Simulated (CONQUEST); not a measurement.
Ir: converge calculation

The run: converge calculation of Ir (2 atoms in the cell). Method and program: Kohn-Sham DFT of a periodic cell, PBEsol, PseudoDojo NC PBEsol (CONQUEST 1.3).

The structure derives from an entry of the Crystallography Open Database. It belongs to a series of runs on one base structure; here: grid_cutoff = 220.

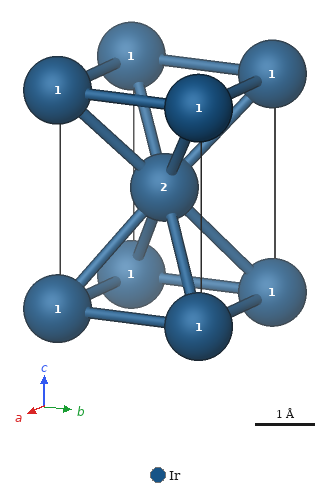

Figure 1. The structure (ball-and-stick view of the cell of the calculation, seen at an oblique angle; atoms are numbered from 1 in the order of the input). Near neighbours in the crystal (not all of them lie inside the picture): Ir has 12 Ir at 2.63 to 2.79 Å.

The input:
```
IO.Title Ir
IO.Coordinates coords.dat
IO.FractionalAtomicCoords T
IO.Iprint 2
IO.Iprint_init 1
General.NumberOfSpecies 1
General.PseudopotentialType hamann
AtomMove.TypeOfRun static
AtomMove.FullStress T
Grid.GridCutoff 220
DM.SolutionMethod diagon
Diag.MPMesh T
Diag.GammaCentred T
Diag.MPMeshX 7
Diag.MPMeshY 7
Diag.MPMeshZ 5
Diag.kT 0.00183747
minE.SCTolerance 1e-6
SC.MaxIters 100
IO.AtomChargeOutput T
%block ChemicalSpeciesLabel
1 192.220 Ir
%endblock
```

Machine: 1 thread of AMD EPYC (Zen 3), 24 GiB of memory available, shared host.

Run as:
```bash
OMP_NUM_THREADS=1 Conquest
```

Output:
```
________________________________________________________________________

                                    CONQUEST

                Concurrent Order N QUantum Electronic STructure
    ________________________________________________________________________

     Conquest lead developers:
      D.R.Bowler (UCL, NIMS), T.Miyazaki (NIMS), A.Nakata (NIMS),
      L. Truflandier (U. Bordeaux)

     Developers:
      M.Arita (NIMS), J.S.Baker (UCL), V.Brazdova (UCL), R.Choudhury (UCL),
      S.Y.Mujahed (UCL), J.T.Poulton (UCL), Z.Raza (NIMS), A.Sena (UCL),
      U.Terranova (UCL), L.Tong (UCL), A.Torralba (NIMS)

     Early development:
      I.J.Bush (STFC), C.M.Goringe (Keele), E.H.Hernandez (Keele)

     Original inspiration and project oversight:
      M.J.Gillan (Keele, UCL)
    ________________________________________________________________________

          Reading ion files

          symbol = Ir
          label = Ir
          z =     77.00000
          zval_int, zval =     17.00000
          mass =      192.220000000000
          self_energy =      0.00000000000000
          lmax_basis, n_orbnl =    2   7
          lmax_projs, n_pjnl =    3   8
          XC functional code =  -116133

At line 798 of file pseudo_tm_info.f90 (unit = 12, file = 'Ir.ion')
Fortran runtime error: Bad integer for item 2 in list input

Error termination. Backtrace:
```

File coords.dat:
```
    5.1193956281     0.0000000000     0.0000000000
    0.0000000000     5.1193956281     0.0000000000
    0.0000000000     0.0000000000     7.2399187287
2
  0.0115250000  -0.0119500000  -0.0085140000 1 T T T
  0.4944840000   0.4751110000   0.5059880000 1 T T T
```

Outcome:

- outcome: refused by the program
- space group (tolerance 0.01 Å): P-1 (2)

The program refused the input: “Fortran runtime error: Bad integer for item 2 in list input”

Time and hardware: the CONQUEST run behind this lasted 0.58 s of wall time on one thread of AMD EPYC 7B13 (Zen 3). The machine was shared, so the time is rough.
